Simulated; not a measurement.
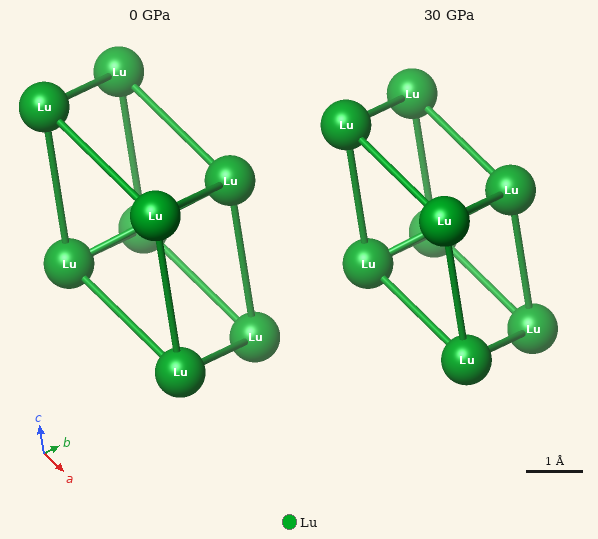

A crystal of Lu (set up in Im-3m), relaxed (cell and atoms) at several target pressures. The picture shows the first and the last member. The picture is a ball-and-stick view of the cell of the calculation, seen slightly off an axis.

Computed with an electronic-structure code: PBEsol, built-in PAW. Set-up: plane-wave cutoff 420 eV; k-point mesh 10 × 10 × 10; occupations fermi-dirac; smearing width 0.05 eV; no spin polarisation; cell and atoms relaxed; force threshold 0.01 eV/Å.

```csv
pressure (GPa),volume (Å³/atom),a (Å)
0,27.908,3.310
2,?,?
5,25.407,3.208
10,23.554,3.128
20,21.078,3.014
30,19.377,2.931
```

### Estimate the missing row from the others, and compare with the calculation.

Murnaghan's form V = V₀(1 + B′P/B₀)^(−1/B′), with V₀ = 27.908 Å³ from the row at zero pressure, fits the other rows with B₀ = 45.7 GPa and B′ = 2.95 (largest miss 0.024 Å³). At 2 GPa it gives 27.908 × (1 + 2.95 × 2/45.7)^(−1/2.95) = 26.783 Å³ per atom. The calculation gives 26.822 Å³/atom (a = 3.266 Å). The estimate is 0.039 Å³/atom too low. From the first member to the last: Lu–Lu 3.822 → 3.384 Å, Lu–Lu 3.310 → 2.931 Å.

The whole series:

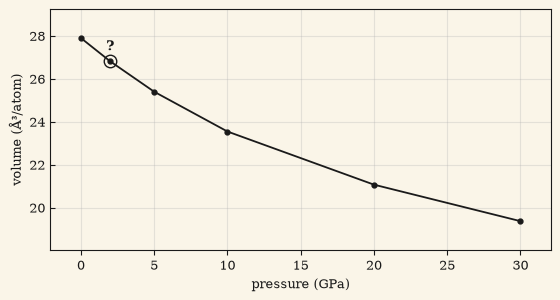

Whether another phase lies lower wasn't checked.

Timing: 6 timed runs behind this (PBEsol cell relaxation) took 3.8 to 7.3 s of wall time each (median 4.8 s), on 2 threads of Arm Neoverse V2. Launch command: `dft run input.yaml --threads 2 --pin off --max-ram 5632MiB --backend cpu --events-out ev --progress --plain --runs-dir out`. The hosts were shared, so the times are rough. The program was a development build.
